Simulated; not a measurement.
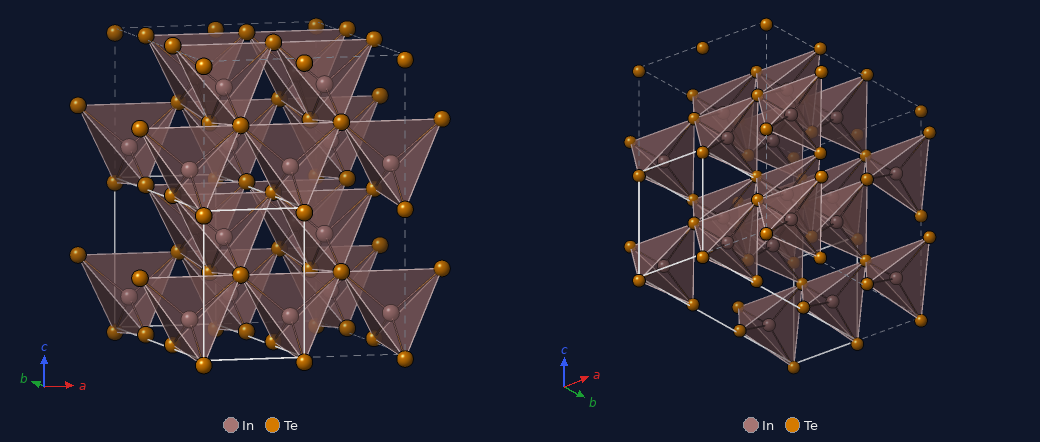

Polyhedra are drawn about In (bonds: In–Te below 3.3 Å); other atoms are plain spheres. Two views of the same piece.

The compound is In2Te3 (space group Imm2, No. 44), taken as coordinates from a relaxation with DFT PBE, scalar-relativistic, plane waves, PAW.

What figure surrounds each In atom, and what does it share with the other drawn polyhedra?

Answer. In: InTe4 tetrahedron, sharing corners with seven neighbours.

How do these polyhedra hang together as a whole?

Answer. They form a three-dimensional framework of corner-sharing tetrahedra.

How far apart are the centres of linked polyhedra?

Answer. Centre to centre across a shared corner: 4.30 to 4.58 Å.

The PBE cell relaxation behind this (5 atoms in its input) needed 11 min on one thread (processor not recorded). The program was a development build.
